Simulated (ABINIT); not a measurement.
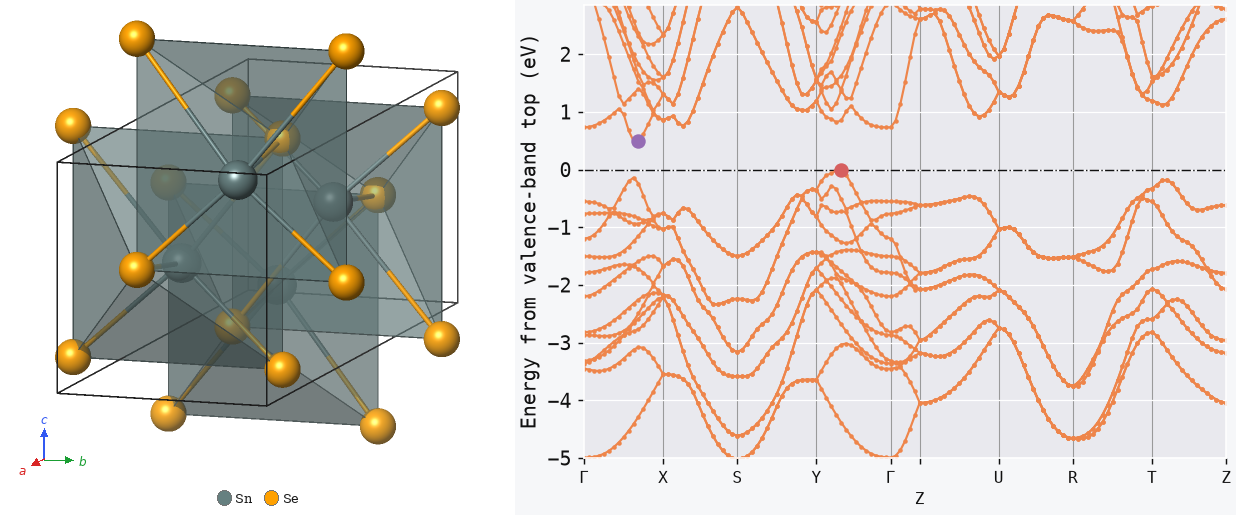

Describe the figure.

Band structure of SnSe, space group Pnma, 8 atoms in the cell (a = 11.42 Å, b = 4.19 Å, c = 4.46 Å, α = 90.00°, β = 90.00°, γ = 90.00°), beside the structure. Level of theory: LDA, JTH PAW LDA v2.0, no spin polarisation, no spin-orbit coupling, 3×5×5 k mesh, 599 eV cutoff, Fermi-Dirac smearing of 0.05 eV; code ABINIT 10.8.3 (patched build). Energies are counted from the top of the valence band. The path runs straight from each named point to the next.

The material is gapped. The gap along this path is 0.49 eV and indirect, from the valence-band top between Y and Γ to the conduction-band bottom between Γ and X; the smallest direct gap is 0.63 eV, between Γ and X. The top valence band spans 1.5 eV and the lowest conduction band 2.3 eV. The direct gaps are 2.37 eV at U, 4.10 eV at R and 1.28 eV at Γ.

Spin-orbit coupling is left out, which matters for Sn and Se. LDA, GGA and most meta-GGA functionals understate gaps. In reduced coordinates of the cell that was run, X is (0, 0.5, 0), S is (0, 0.5, 0.5), Y is (0, 0, 0.5), Z is (0.5, 0, 0), U is (0.5, 0.5, 0), R is (0.5, 0.5, 0.5) and T is (0.5, 0, 0.5).

Timing: a run of the LDA band structure behind this (8 atoms in its input) took 16 min of wall time on one thread of AMD EPYC 9R45 (Zen 5). The command was `abinit run.abi > log 2>&1`. The host was shared, so the time is rough.
